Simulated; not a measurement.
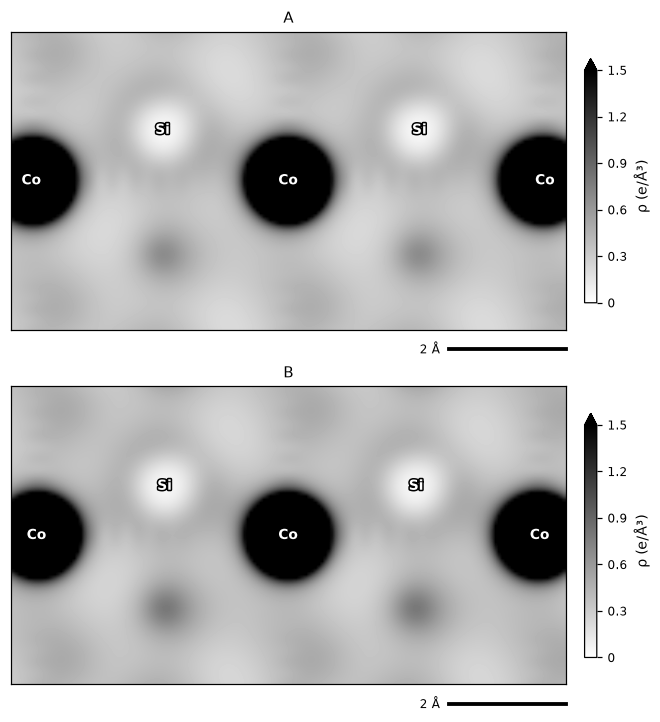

CoSi. The valence electron density of two cells that differ in size, on the (010) plane of each (indices in the axes of the calculation cell), at one length scale and on one colour scale: A has 10.5 Å³ an atom and B 9.9.

Space group P2₁3; computed without spin polarisation.

Method: DFT PBEsol, scalar-relativistic, plane waves, PAW.

In a PAW calculation such maps are meaningful between the atoms, not at the nuclei.

The larger cell:

```
Co Si
1.0
     4.38583    0.00000    0.00000
     0.00000    4.38583    0.00000
     0.00000    0.00000    4.38583
Co Si
4 4
Direct
  0.14564 0.14564 0.14564
  0.35436 0.85436 0.64564
  0.64564 0.35436 0.85436
  0.85436 0.64564 0.35436
  0.84333 0.84333 0.84333
  0.65667 0.15667 0.34333
  0.34333 0.65667 0.15667
  0.15667 0.34333 0.65667
```

The smaller cell: a = 4.296 Å, b = 4.296 Å, c = 4.296 Å, α = 90.00°, β = 90.00°, γ = 90.00°.

> What changes from the larger cell to the smaller?

From the larger cell to the smaller, one Co–Si contact goes from 2.31 to 2.27 Å, and the density at its midpoint from 0.49 to 0.52 e/Å³; the pressure goes from 0.0 to 17 GPa.

Wall-clock times with 8 atoms in the input: PBEsol relaxation, 38 s; PBEsol single point, 2.3 min. They ran on 2 threads of Arm Neoverse V1. This isn't a like-for-like benchmark. The hosts were shared, so the times are rough. The program was a development build.
